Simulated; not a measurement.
Run report: CdI₂, single-point calculation

- system: CdI₂ (3 atoms in the cell)
- method: DFT, PBE, dispersion d3bj, plane waves, PAW, no spin polarisation

The structure derives from an entry of the Crystallography Open Database. Figures and captions count atoms from 1; the log counts them from 0 in places.

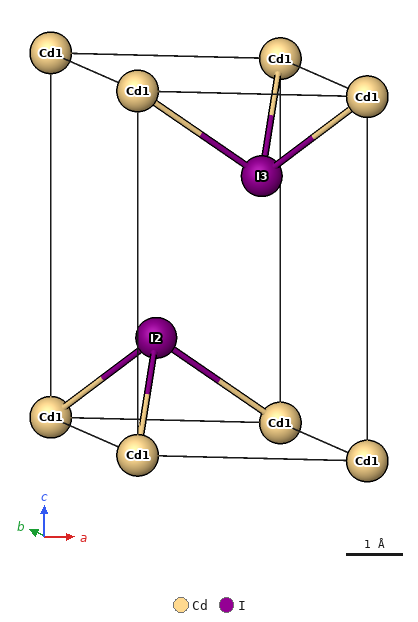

**Figure 1.** The structure as given in the input (ball-and-stick view of the cell of the calculation, seen slightly off an axis; atoms are numbered from 1 in the order of the input). Near neighbours in the crystal (not all of them lie inside the picture): Cd has 6 I at 2.99 Å; I has 3 Cd at 2.99 Å.

### Input
```yaml
crystal:
  lattice:
    - [4.2108357411, 0.0, 0.0]
    - [-2.1054178706, 3.646690723, 0.0]
    - [0.0, 0.0, 6.722916785]
  atoms:
    - { symbol: Cd, position: [0.0, 0.0, 0.0] }
    - { symbol: I, position: [0.3333333333, 0.6666666667, 0.2580560726] }
    - { symbol: I, position: [0.6666666667, 0.3333333333, 0.7419439274] }
basis:
  ecutwfc: "200 eV"
  ecutrho_ratio: 8
kpoints:
  mp_grid: { grid: [6, 6, 4] }
hamiltonian:
  xc: pbe
  dispersion: d3bj
scf:
  occupations: { method: gaussian, width: 0.02 }
output:
  forces: true
  eigenvalues: true
  stress: true
```

Hardware: 1 thread of Intel Xeon @ 2.90GHz (Ice Lake), 64 GiB of memory available, shared host.

Launch command:
```bash
dft run input.yaml --threads 1 --pin off --max-ram 2560MiB --backend cpu --events-out ev --progress --plain --runs-dir out
```

### The program's output
```
Warning: basis.ecutwfc = 200 eV is below the records' recommended 420 eV, and the density's cutoff is lower with it unless basis.ecutrho_ratio is high enough to keep the records' density cutoff: compare with a run at a higher cutoff
Warning: basis.ecutrho_ratio = 8 (ecutrho = 1600 eV) is below the records' recommended 1680 eV
Engine: dft, x86_64-unknown-linux-gnu
Pseudopotentials: kind: paw
Pseudopotential: Cd, paw, valence charge 20, recommended cutoff 420 eV (normal), Cd.paw
Pseudopotential: I, paw, valence charge 17, recommended cutoff 420 eV (normal), I.paw
Functional definition: PBE
  parameter kappa = 0.804
  parameter beta = 0.06672455060314922
  exchange = pbe_x(kappa = kappa, mu = beta*pi^2/3)
  correlation = pbe_c(beta = beta)
Crystal: 3 atoms, lattice volume = 103.235 Å³
Basis set: ecut = 200 eV, 663 PW (Γ), exchange–correlation on 60×60×90 points (8 copies of the dense FFT grid, shifted against one another)
Bands: 33, of which v1, the nominal top of the filled ones, is band 27 counted from 1 (26 counted from 0)
Symmetry: 12 space group operations
Space group: P-3m1 (ITA 164), of the structure as read, at distance tolerance 4.7e-5 Å
k-points: 24 of 144
Non-local potential: Cd, projectors of the file, l = 0: 3, l = 1: 2, l = 2: 2, l = 3: 1
Non-local potential: I, projectors of the file, l = 0: 2, l = 1: 2, l = 2: 2, l = 3: 2
PAW form: soft (Blöchl's): semilocal exchange-correlation on the pseudo side does not see the compensation charge
PAW one-centre angular grid: Cd, 590 points (default); XC on 64 Gauss nodes
PAW one-centre angular grid: I, 590 points (default); XC on 64 Gauss nodes
Initial density: superposition of atomic densities (neutral atoms: chi_scale 0, normalization atom), corrected by the library's trained network
Initial wavefunctions: pseudopotential atomic-orbital guess
Functional: x = pbe(κ = 0.804, μ = 0.2195149727645171), c = pbe(β = 0.06672455060314922)
SCF iter   1: F=—  HF=-23253.986156 eV  |F-HF|=—  |Δ(HF+E_count)|=         —  Δρ=8.32e-2  dr2=3.35e0  ethr=1.77e-3  ⟨swp⟩=7.0  Hψ=3323  notcnv=0
preconditioner: auto → Resta (q_TF=auto, 2.449 Å⁻¹)  ε∞=3.7  [insulator: Δε(μ)=2.219 eV  Ē_g=11.355 eV  σ=0.020 eV  W_gap=1.00  n_scr=22 (ndim 8)  ℏωp=18.6 eV  f_vac=0.103  D(μ)=0.00/eV (n_scr^D=0)  ε∞_Penn≈3.7]
SCF iter   2: F=—  HF=-23251.790134 eV  |F-HF|=—  |Δ(HF+E_count)|=    2.20e0  Δρ=2.51e-2  dr2=2.06e-1  ethr=1.77e-3  ⟨swp⟩=2.0  Hψ=1744  notcnv=0  defer=32
SCF iter   3: F=—  HF=-23251.664084 eV  |F-HF|=—  |Δ(HF+E_count)|=   1.26e-1  Δρ=5.84e-3  dr2=2.19e-2  ethr=3.82e-4  ⟨swp⟩=2.0  Hψ=1704  notcnv=0  defer=24
automatic band count: iteration 3 solves 32 bands in place of 33: the levels show a gap, and the empty bands left out lie too high to hold charge; the band table lists the bands solved (type scf.n_extra_bands for more)
SCF iter   4: F=—  HF=-23251.664372 eV  |F-HF|=—  |Δ(HF+E_count)|=   2.88e-4  Δρ=7.81e-4  dr2=8.73e-4  ethr=4.06e-5  ⟨swp⟩=2.3  Hψ=1160  notcnv=0
automatic band count: iteration 4 solves 31 bands in place of 32: the levels show a gap, and the empty bands left out lie too high to hold charge; the band table lists the bands solved (type scf.n_extra_bands for more)
SCF iter   5: F=—  HF=-23251.664057 eV  |F-HF|=—  |Δ(HF+E_count)|=   3.15e-4  Δρ=1.41e-4  dr2=1.27e-5  ethr=1.62e-6  ⟨swp⟩=2.0  Hψ=1008  notcnv=0
SCF iter   6: F=—  HF=-23251.664056 eV  |F-HF|=—  |Δ(HF+E_count)|=   8.39e-7  Δρ=3.99e-5  dr2=1.16e-6  ethr=2.36e-8  ⟨swp⟩=2.0  Hψ=1056  notcnv=0
SCF iter   7: F=-23251.664056 eV  HF=-23251.664056 eV  |F-HF|=8.05e-8  |Δ(HF+E_count)|=   4.20e-7  Δρ=6.09e-6  dr2=6.07e-8  ethr=1.85e-10  ⟨swp⟩=3.9  Hψ=3194  notcnv=0
SCF 1 converged in 7 iterations: F = -23251.664056 eV  dr2 = 6.07e-8
  greatest PAW one-centre occupation: 1.133 electrons in one spin orbital (limit 2), on the Cd atom at site 0 (counted from 0), in its partial waves of l = 2
SCF converged after 7 iterations
Free energy (F): -23251.664056 eV
Harris-Foulkes:  -23251.664056 eV  (|F-HF|=8.05e-8)
Internal energy: -23251.664056 eV  (E = F + TS)
E sigma→0 (E₀):  -23251.664056 eV
Fermi energy:    7.830736 eV
--- Per-component energies (eV) ---
  E_band       = -1292.588544
  E_kinetic    = 978.225739
  E_local      = -8023.206905  (includes V_loc(G=0)·N_el)
  E_nonlocal   = -203.766510
  E_hartree    = 3919.773119
  E_xc         = -449.502978
  E_vxc        = -499.736331  (∫ρ·V_xc dr)
  E_paw        = -13700.794794  (= ΣΔE_a)
  E_vpaw       = -1383.653662  (= ΣTr[D̂ρ^β])
  E_aug_tail   = 0.000244  (compensation charges beyond the density's cutoff)
  E_ewald      = -5771.356288
  E_disp       = -1.035684  (pairwise vdW)
  E_smearing   = -0.000000  (= −TS)
  E_closure    = -0.000000  (closes the sum)
  Σ components = -23251.664056   (vs F -23251.664056, Δ=0.00e0)
--- Forces (eV/Å), atoms counted from 1 ---
  atom   1  Cd     0.00000000     0.00000000     0.00000000
  atom   2  I      0.00000000     0.00000000    -0.35825906
  atom   3  I     -0.00000000    -0.00000000     0.35825906
  max |Σ_I F_I| component: 1.11e-16 eV/Å
--- Stress (GPa, compression-positive) ---
       -1.006955      -0.000000      -0.000000
       -0.000000      -1.006955       0.000000
       -0.000000       0.000000      -0.386052
  P = ⅓ Tr σ = -0.8000 GPa (-8.000 kbar)
--- Band table (eV; the first three rows and the last of 24) ---
  k-point 0: bands = ["-98.5437", "-58.9871", "-58.9516", "-58.9516", "-38.3612", "-38.2859", "-38.2859", "-38.2285", "-38.2285", "-38.1233", "-38.1095", "-38.1095", "-38.0861", "-38.0861", "-5.7134", "-4.9768", "-1.9433", "-1.8409", "-1.8409", "-1.8024", "-1.8024", "2.7376", "6.4467", "6.4467", "6.4754", "6.4754", "6.6256", "9.0296", "11.2346", "13.3227", "13.3227"]
  k-point 1: bands = ["-98.5606", "-58.9799", "-58.9799", "-58.9709", "-38.3441", "-38.3441", "-38.2606", "-38.2254", "-38.2254", "-38.2071", "-38.2071", "-38.1254", "-38.1254", "-38.1247", "-5.6286", "-5.0936", "-1.9435", "-1.9435", "-1.8787", "-1.8485", "-1.8485", "3.0712", "5.7930", "6.3169", "6.3169", "6.6049", "6.6049", "9.7263", "11.2686", "13.1888", "13.1888"]
  k-point 2: bands = ["-98.5285", "-58.9730", "-58.9243", "-58.9243", "-38.4172", "-38.2179", "-38.2056", "-38.2056", "-38.1000", "-38.1000", "-38.0278", "-38.0278", "-37.9532", "-37.9532", "-5.4669", "-5.2723", "-1.9982", "-1.7828", "-1.7828", "-1.6858", "-1.6858", "3.6240", "4.9269", "6.2746", "6.2746", "6.6708", "6.6708", "10.3161", "11.2743", "13.0806", "13.0806"]
  k-point 23: bands = ["-98.4917", "-58.9323", "-58.9323", "-58.8855", "-38.2230", "-38.2048", "-38.2048", "-38.1858", "-38.1800", "-38.1531", "-38.1531", "-37.9818", "-37.9818", "-37.7742", "-4.9918", "-4.9918", "-1.7746", "-1.7746", "-1.7521", "-1.5380", "-1.5380", "3.0546", "3.9530", "3.9530", "4.3297", "6.4291", "6.4291", "10.1155", "12.2020", "12.2020", "13.8679"]
```

### Results in brief

```json
{"quantity": "outcome", "value": "converged"}
{"quantity": "space group (tolerance 0.01 Å)", "value": "P-3m1 (164)"}
{"quantity": "electrons treated", "value": "54"}
{"quantity": "free energy", "value": "−23251.6641 eV"}
{"quantity": "Fermi energy", "value": "7.831 eV"}
{"quantity": "gap on the k-point mesh", "value": "2.32 eV"}
{"quantity": "pressure", "value": "−0.80 GPa"}
{"quantity": "largest force (length of the vector)", "value": "0.358 eV/Å"}
{"quantity": "wall time", "value": "1.6 s"}
{"quantity": "peak memory", "value": "0.4 GiB"}
```

Settings chosen away from the usual ones: basis.ecutwfc set to 200 eV (from 420); basis.ecutrho_ratio set to 8. These settings are looser than, or depart from, a standard set-up, so the numbers are not reference values for this system. The program warns: the cutoff is below the recommended one.
